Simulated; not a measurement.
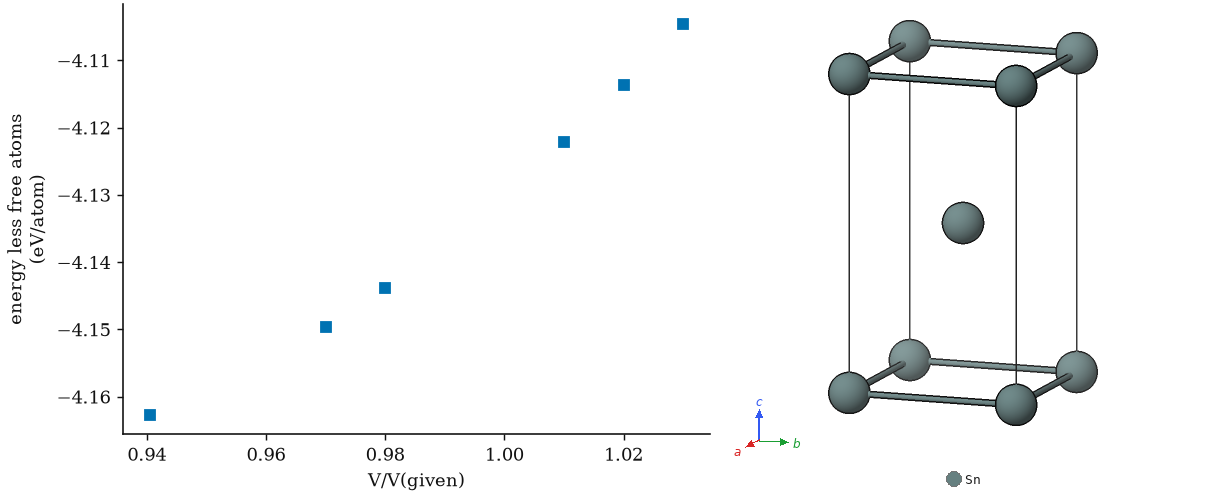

Caption: Energy less free atoms against V/V(given) for Sn, space group I4/mmm (No. 139). The conventional cell is drawn beside the plot.

V(given) is 29.51 Å³/atom.

The energy less free atoms rises from −4.1627 eV/atom at V/V(given) 0.941 to −4.1046 eV/atom at 1.030.

Computed with an electronic-structure code: periodic Kohn-Sham DFT of a crystal at fixed atoms, scaled to the stated factor times the given cell, energy less spherical unpolarised free atoms. Level: PBEsol.

method all-electron LAPW; relativity scalar; k mesh 18×18×18; occupations Fermi–Dirac; smearing width 0.03 eV; basis error target 1 (meV/atom); nucleus Gaussian.

The given structure:
```cif
data_structure
_symmetry_space_group_name_H-M 'P 1'
_symmetry_Int_Tables_number 1
_cell_length_a 3.6827
_cell_length_b 3.6827
_cell_length_c 3.6827
_cell_angle_alpha 128.818
_cell_angle_beta 128.818
_cell_angle_gamma 75.304
_cell_volume 29.51
loop_
_atom_site_label
_atom_site_type_symbol
_atom_site_fract_x
_atom_site_fract_y
_atom_site_fract_z
_atom_site_occupancy
Sn1 Sn 0.00000 0.00000 0.00000 1
```

Caveats: the volumes run don't bracket the minimum of the energy, so any equilibrium value is extrapolated; shape and atomic fractions are frozen while scaling, which makes layered, chain and framework solids too stiff.

Time and hardware: 6 timed runs behind this took 35 to 38 s of wall time each (median 37 s), on one thread of Arm Neoverse V1. Launch command: `dft run input.yaml --threads 1 --pin off --max-ram 3072MiB --backend cpu --events-out ev --progress --plain --runs-dir out`. The hosts were shared, and the program was a development build.
